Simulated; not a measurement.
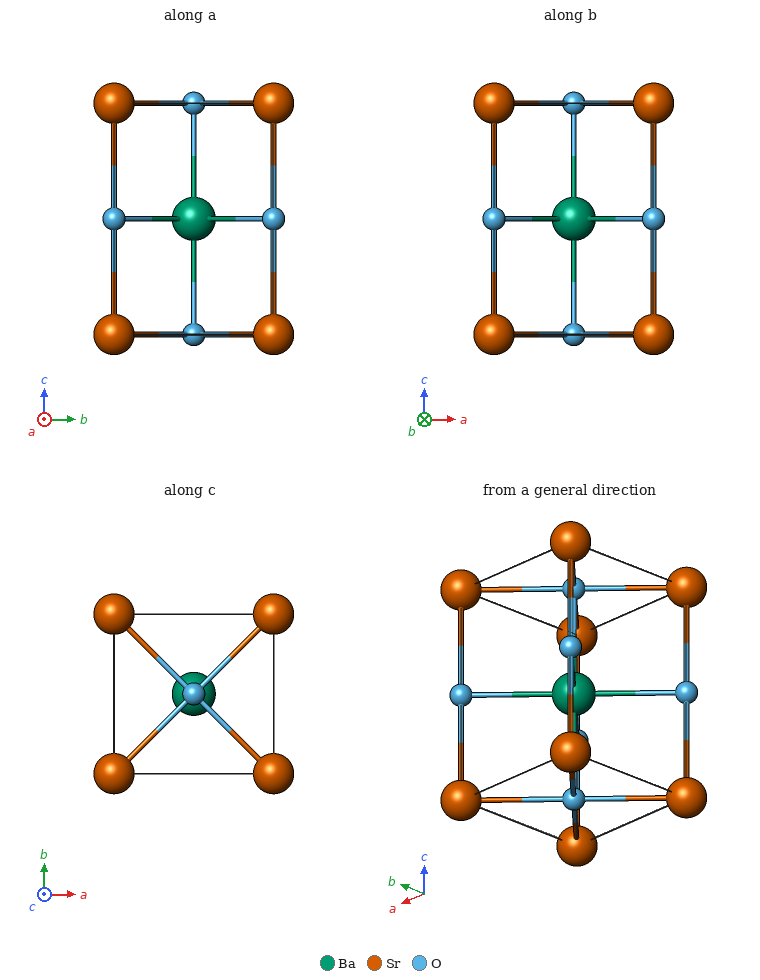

View along the a axis, along the b axis, along the c axis and from a general direction, drawn as a ball-and-stick model. The conventional unit cell is drawn as a box.

The lattice constants are a = 3.650 Å, b = 3.650 Å, c = 5.292 Å, α = 90.00°, β = 90.00°, γ = 90.00°.

Bond cut-offs: Ba–O up to 3.29 Å, O–Sr up to 3.29 Å (cut-off distances).

> Formula?

BaSrO$_{2}$. The cell holds 1 Ba, 1 Sr, 2 O, counting shared atoms by their share.

> What space-group symmetry does the structure have?

P4/mmm (No. 123), with Ba on 1d, Sr on 1a, O on 1c and O on 1b.

> What does the coordination shell of Ba look like?

Six O in an octahedral arrangement at about 2.6 Å.

> How far does the bonding extend?

The bonds build a three-dimensional framework.

The initial geometry was a structure listed in the Materials Project. The cell was then strained or its atoms displaced on purpose. The program was used for an electronic-structure calculation on it.

Timing: the LDA single point behind this (4 atoms in its input) took 6 s of wall time on one thread (processor not recorded). The command was `dft run input.yaml --threads 1 --pin off --max-ram 1228MiB --backend cpu --events-out ev --progress --plain --runs-dir out`. The program was a development build.
